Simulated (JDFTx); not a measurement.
Single-point calculation of Ti2O

System: Ti2O (3 atoms in the cell).
Method: Kohn-Sham DFT of a periodic cell, PBE, PseudoDojo-SR-PBE-0.5-standard, no spin polarisation (JDFTx 1.7.0 (patched build)).

The structure derives from an entry of the Crystallography Open Database. It belongs to a series of runs on one base structure; here: atoms moved at random by about 0.05 A.

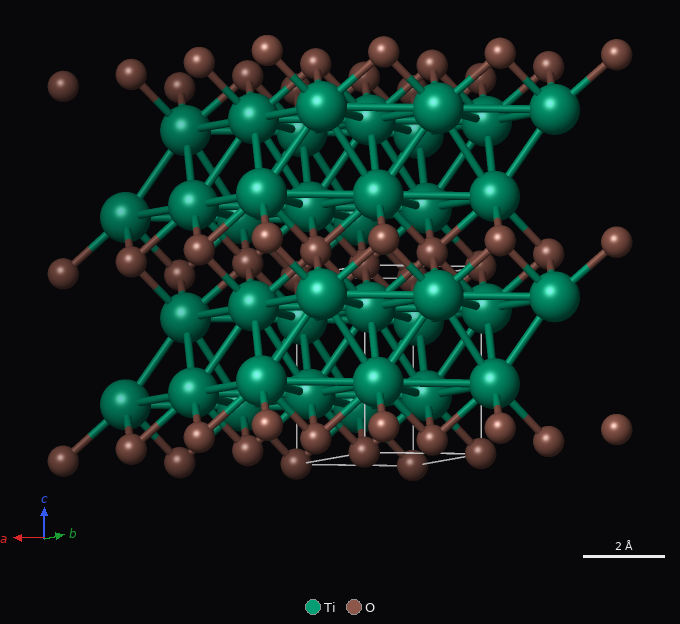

The input geometry (ball-and-stick view of the cell of the calculation, repeated 3 × 3 × 2, seen at an oblique angle).

Input file:
```
lattice \
    5.5168664482    -2.7584332241     0.0000000000 \
    0.0000000000     4.7777464934     0.0000000000 \
    0.0000000000     0.0000000000     8.9062792254
coords-type Lattice
ion Ti     0.3420910000     0.6617090000     0.7291450000 1
ion Ti     0.6720700000     0.3432450000     0.2837040000 1
ion O      0.0126580000     0.0112720000     0.0012250000 1

ion-species pseudo/Ti.upf
ion-species pseudo/O.upf
elec-cutoff 42
elec-ex-corr gga-PBE
kpoint-folding 10 10 6
elec-smearing Fermi 0.0018374661
elec-n-bands 22
electronic-SCF nIterations 100 energyDiffThreshold 1e-08
electronic-minimize nIterations 30 energyDiffThreshold 1e-7
converge-empty-states yes
forces-output-coords Cartesian

dump-name run.$VAR
dump End Ecomponents EigStats BandEigs Kpoints Forces Stress
```

Launched with:
```bash
jdftx -c 1 -i Ti2O.in -o Ti2O.out
```

Log:
```
*************** JDFTx 1.7.0 (patched build) ***************

Input parsed successfully to the following command list (including defaults):
[... the input with its defaults ...]

---------- Setting up symmetries ----------

Found 24 point-group symmetries of the bravais lattice
Found 1 space-group symmetries with basis
Applied RMS atom displacement 0 bohrs to make symmetries exact.

---------- Initializing the Grid ----------
R =
[      5.51687     -2.75843            0  ]
[            0      4.77775            0  ]
[            0            0      8.90628  ]
unit cell volume = 234.753
G =
[     1.1389   0.657547         -0  ]
[          0    1.31509          0  ]
[          0         -0   0.705478  ]
Minimum fftbox size, Smin = [  36  36  52  ]
Chosen fftbox size, S = [  36  36  54  ]

---------- Exchange Correlation functional ----------
Initalized PBE GGA exchange.
Initalized PBE GGA correlation.

---------- Setting up pseudopotentials ----------
Width of ionic core gaussian charges (only for fluid interactions / plotting) set to 0

Reading pseudopotential file 'pseudo/Ti.upf':
  'Ti' pseudopotential, 'PBE' functional
  Generated using ONCVPSP code by D. R. Hamann
  12 valence electrons, 4 orbitals, 6 projectors, 1001 radial grid points, with lMax = 2
    3S    l: 0   occupation:  2.0   eigenvalue: -2.301740
    3P    l: 1   occupation:  6.0   eigenvalue: -1.428110
    3D    l: 2   occupation:  2.0   eigenvalue: -0.156511
    4S    l: 0   occupation:  2.0   eigenvalue: -0.164159
  Core radius for overlap checks: 1.61 bohrs.

Reading pseudopotential file 'pseudo/O.upf':
  'O' pseudopotential, 'PBE' functional
  Generated using ONCVPSP code by D. R. Hamann
  6 valence electrons, 2 orbitals, 5 projectors, 936 radial grid points, with lMax = 2
    2S    l: 0   occupation:  2.0   eigenvalue: -0.880572
    2P    l: 1   occupation:  4.0   eigenvalue: -0.331869
  Core radius for overlap checks: 1.39 bohrs.

Initialized 2 species with 3 total atoms.

Folded 1 k-points by 10x10x6 to 600 k-points.

---------- Setting up k-points, bands, fillings ----------
Adding inversion symmetry to k-mesh for non-inversion-symmetric unit cell.
Reduced to 304 k-points under symmetry.
Computing the number of bands and number of electrons
Calculating initial fillings.
nElectrons:  30.000000   nBands: 22   nStates: 304

----- Setting up reduced wavefunction bases (one per k-point) -----
average nbasis = 3052.188 , ideal nbasis = 3051.967

---------- Setting up ewald sum ----------
Optimum gaussian width for ewald sums = 2.049245 bohr.
Real space sum over 1521 unit cells with max indices [  6  6  4  ]
Reciprocal space sum over 2873 terms with max indices [  6  6  8  ]

---------- Allocating electronic variables ----------
Initializing wave functions:  linear combination of atomic orbitals
Ti pseudo-atom occupations:   s ( 2 2 )  p ( 6 )  d ( 2 )
O pseudo-atom occupations:   s ( 2 )  p ( 4 )
	FillingsUpdate:  mu: +0.619220628  nElectrons: 30.000000
LCAOMinimize: Iter:   0  F: -132.5191829263275167  |grad|_K:  1.745e-03  alpha:  1.000e+00
	FillingsUpdate:  mu: +0.630713805  nElectrons: 30.000000
LCAOMinimize: Iter:   1  F: -132.5746342703305061  |grad|_K:  1.232e-03  alpha:  1.070e-01  linmin: -4.280e-01  cgtest:  9.148e-01
LCAOMinimize: Encountered beta<0, resetting CG.
[... 15 lines of inner loops ...]
LCAOMinimize: Iter:   8  F: -132.6188975280933846  |grad|_K:  1.906e-06  alpha:  2.643e-01  linmin: -6.981e-04  cgtest:  1.007e-02
	FillingsUpdate:  mu: +0.642190691  nElectrons: 30.000000
LCAOMinimize: Iter:   9  F: -132.6188977205634387  |grad|_K:  1.381e-06  alpha:  5.573e-01  linmin:  1.118e-04  cgtest: -2.807e-03
LCAOMinimize: Converged (|Delta F|<1.000000e-06 for 2 iters).

-------- Electronic minimization -----------
Will mix electronic density at each iteration.
	FillingsUpdate:  mu: +0.642190694  nElectrons: 30.000000
	FillingsUpdate:  mu: +0.628696317  nElectrons: 30.000000
SCF: Cycle:  0   F: -132.720961256190662   dF: -1.021e-01   |Residual|: 2.322e-01   |deigs|: 1.007e-02
	FillingsUpdate:  mu: +0.606706013  nElectrons: 30.000000
SCF: Cycle:  1   F: -132.755029448197092   dF: -3.407e-02   |Residual|: 7.994e-02   |deigs|: 3.610e-02
	FillingsUpdate:  mu: +0.592048813  nElectrons: 30.000000
SCF: Cycle:  2   F: -132.761904342652429   dF: -6.875e-03   |Residual|: 2.885e-02   |deigs|: 2.070e-02
	FillingsUpdate:  mu: +0.592574577  nElectrons: 30.000000
SCF: Cycle:  3   F: -132.762276852562110   dF: -3.725e-04   |Residual|: 1.769e-02   |deigs|: 1.896e-03
	FillingsUpdate:  mu: +0.593443010  nElectrons: 30.000000
SCF: Cycle:  4   F: -132.762032300464057   dF: +2.446e-04   |Residual|: 1.480e-02   |deigs|: 1.344e-03
	FillingsUpdate:  mu: +0.594565893  nElectrons: 30.000000
SCF: Cycle:  5   F: -132.762706733019598   dF: -6.744e-04   |Residual|: 6.510e-03   |deigs|: 1.827e-03
	FillingsUpdate:  mu: +0.593629593  nElectrons: 30.000000
SCF: Cycle:  6   F: -132.762733976173735   dF: -2.724e-05   |Residual|: 1.678e-03   |deigs|: 1.375e-03
	FillingsUpdate:  mu: +0.593385239  nElectrons: 30.000000
SCF: Cycle:  7   F: -132.762738938308701   dF: -4.962e-06   |Residual|: 4.506e-04   |deigs|: 3.699e-04
	FillingsUpdate:  mu: +0.593478325  nElectrons: 30.000000
SCF: Cycle:  8   F: -132.762740285904954   dF: -1.348e-06   |Residual|: 9.131e-05   |deigs|: 1.351e-04
	FillingsUpdate:  mu: +0.593467488  nElectrons: 30.000000
SCF: Cycle:  9   F: -132.762741018483865   dF: -7.326e-07   |Residual|: 1.632e-04   |deigs|: 1.638e-05
	FillingsUpdate:  mu: +0.593465480  nElectrons: 30.000000
SCF: Cycle: 10   F: -132.762741465929508   dF: -4.474e-07   |Residual|: 2.330e-04   |deigs|: 3.128e-06
	FillingsUpdate:  mu: +0.593447031  nElectrons: 30.000000
SCF: Cycle: 11   F: -132.762741683565253   dF: -2.176e-07   |Residual|: 4.142e-04   |deigs|: 2.766e-05
	FillingsUpdate:  mu: +0.593448438  nElectrons: 30.000000
SCF: Cycle: 12   F: -132.762741894412642   dF: -2.108e-07   |Residual|: 4.587e-04   |deigs|: 2.227e-06
	FillingsUpdate:  mu: +0.593454307  nElectrons: 30.000000
SCF: Cycle: 13   F: -132.762742050550742   dF: -1.561e-07   |Residual|: 4.624e-04   |deigs|: 8.986e-06
	FillingsUpdate:  mu: +0.593447113  nElectrons: 30.000000
SCF: Cycle: 14   F: -132.762742071388743   dF: -2.084e-08   |Residual|: 5.314e-04   |deigs|: 1.181e-05
	FillingsUpdate:  mu: +0.593425362  nElectrons: 30.000000
SCF: Cycle: 15   F: -132.762741860848081   dF: +2.105e-07   |Residual|: 7.277e-04   |deigs|: 3.431e-05
	FillingsUpdate:  mu: +0.593429757  nElectrons: 30.000000
SCF: Cycle: 16   F: -132.762741861444908   dF: -5.968e-10   |Residual|: 7.306e-04   |deigs|: 6.647e-06
	FillingsUpdate:  mu: +0.593441055  nElectrons: 30.000000
SCF: Cycle: 17   F: -132.762741986731612   dF: -1.253e-07   |Residual|: 6.774e-04   |deigs|: 1.748e-05
	FillingsUpdate:  mu: +0.593437891  nElectrons: 30.000000
SCF: Cycle: 18   F: -132.762741964765951   dF: +2.197e-08   |Residual|: 6.973e-04   |deigs|: 4.877e-06
	FillingsUpdate:  mu: +0.593455828  nElectrons: 30.000000
SCF: Cycle: 19   F: -132.762742179325954   dF: -2.146e-07   |Residual|: 5.945e-04   |deigs|: 2.910e-05
	FillingsUpdate:  mu: +0.593470691  nElectrons: 30.000000
SCF: Cycle: 20   F: -132.762742363159475   dF: -1.838e-07   |Residual|: 4.954e-04   |deigs|: 2.438e-05
	FillingsUpdate:  mu: +0.593533942  nElectrons: 30.000000
SCF: Cycle: 21   F: -132.762742682499322   dF: -3.193e-07   |Residual|: 1.200e-04   |deigs|: 9.757e-05
	FillingsUpdate:  mu: +0.593500953  nElectrons: 30.000000
SCF: Cycle: 22   F: -132.762742648948773   dF: +3.355e-08   |Residual|: 2.453e-04   |deigs|: 5.012e-05
	FillingsUpdate:  mu: +0.593518786  nElectrons: 30.000000
SCF: Cycle: 23   F: -132.762742695842832   dF: -4.689e-08   |Residual|: 1.372e-04   |deigs|: 2.825e-05
	FillingsUpdate:  mu: +0.593534740  nElectrons: 30.000000
SCF: Cycle: 24   F: -132.762742735509420   dF: -3.967e-08   |Residual|: 5.593e-05   |deigs|: 2.568e-05
	FillingsUpdate:  mu: +0.593531131  nElectrons: 30.000000
SCF: Cycle: 25   F: -132.762742741220507   dF: -5.711e-09   |Residual|: 3.257e-05   |deigs|: 6.070e-06
	FillingsUpdate:  mu: +0.593536614  nElectrons: 30.000000
SCF: Cycle: 26   F: -132.762742747397510   dF: -6.177e-09   |Residual|: 2.796e-05   |deigs|: 8.991e-06
SCF: Converged (|Delta E|<1.000000e-08 for 2 iters).

Setting wave functions to eigenvectors of Hamiltonian
Converging empty states (this may take a while): |deigs|: 1.282e-05

# Stress tensor in Cartesian coordinates [Eh/a0^3]:
[ -0.000348431  1.08385e-05  -2.9677e-06  ]
[  1.08385e-05 -0.000333614  1.05483e-05  ]
[  -2.9677e-06  1.05483e-05 -0.000525401  ]

# Ionic positions in lattice coordinates:
ion Ti   0.342091000000000   0.661709000000000   0.729145000000000 1
ion Ti   0.672070000000000   0.343245000000000   0.283704000000000 1
ion O   0.012658000000000   0.011272000000000   0.001225000000000 1

# Forces in Cartesian coordinates:
force Ti  -0.001539737742874   0.004132561888323   0.015361324533605 1
force Ti   0.002116221846621  -0.000109803429806  -0.021916758304543 1
force O  -0.000558563910888  -0.004005186798598   0.006440319919437 1

# Energy components:
   Eewald =     -104.6006958992528553
       EH =       24.6976349126557260
     Eloc =      -90.6024251657476611
      Enl =       -1.3713651786412882
      Exc =      -21.7680560616400349
 Exc_core =        2.6004351532524397
       KE =       58.2820013565709161
-------------------------------------
     Etot =     -132.7624708828027451
       TS =        0.0002718645947596
-------------------------------------
        F =     -132.7627427473975104

IonicMinimize: Iter:   0  F: -132.762742747397510  |grad|_K:  9.417e-03
IonicMinimize: None of the convergence criteria satisfied after 0 iterations.

#--- Lowdin population analysis ---
# oxidation-state Ti +0.487 +0.476
# oxidation-state O -0.732

Dumping 'run.eigStats' ...
	eMin: -1.505999 at state 0 ( [ +0.000000 +0.000000 +0.000000 ] spin 0 )
	HOMO: +0.593182 at state 268 ( [ +0.400000 -0.100000 +0.333333 ] spin 0 )
	mu  : +0.593528
	LUMO: +0.595275 at state 8 ( [ +0.000000 +0.100000 -0.333333 ] spin 0 )
	eMax: +0.759941 at state 230 ( [ +0.400000 +0.300000 +0.000000 ] spin 0 )
	HOMO-LUMO gap: +0.002092
	Optical gap  : +0.015509 at state 89 ( [ +0.100000 -0.100000 +0.500000 ] spin 0 )
Done!
```

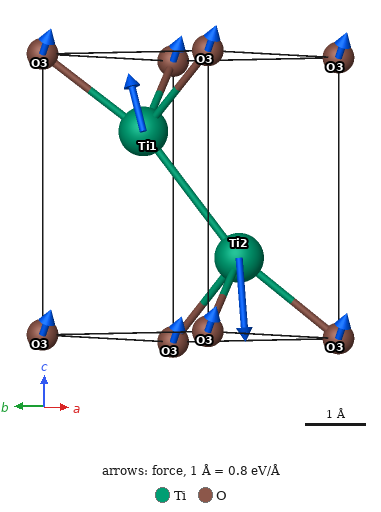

Forces on the atoms as blue arrows (ball-and-stick view of the cell of the calculation, seen at an oblique angle; atoms are numbered from 1 in the order of the input). The largest act on Ti2 (1.13 eV/Å); Ti1 (0.82 eV/Å); O3 (0.39 eV/Å). The geometry is not a stationary point of this energy.

Key numbers:

```tsv
quantity	value
outcome	converged
space group (tolerance 0.01 Å)	P1 (1)
electrons treated	30
free energy	−3612.6583 eV
Fermi energy	16.151 eV
gap on the k-point mesh	none (metallic)
pressure	11.84 GPa
largest force (length of the vector)	1.132 eV/Å
hardware	1 thread of AMD EPYC (Zen 3), 16 GiB of memory available, shared host
wall time	23 min
peak memory	1.1 GiB
```

Remarks:

The cell is under a pressure of 11.8 GPa at this level, so it is not at its equilibrium volume.
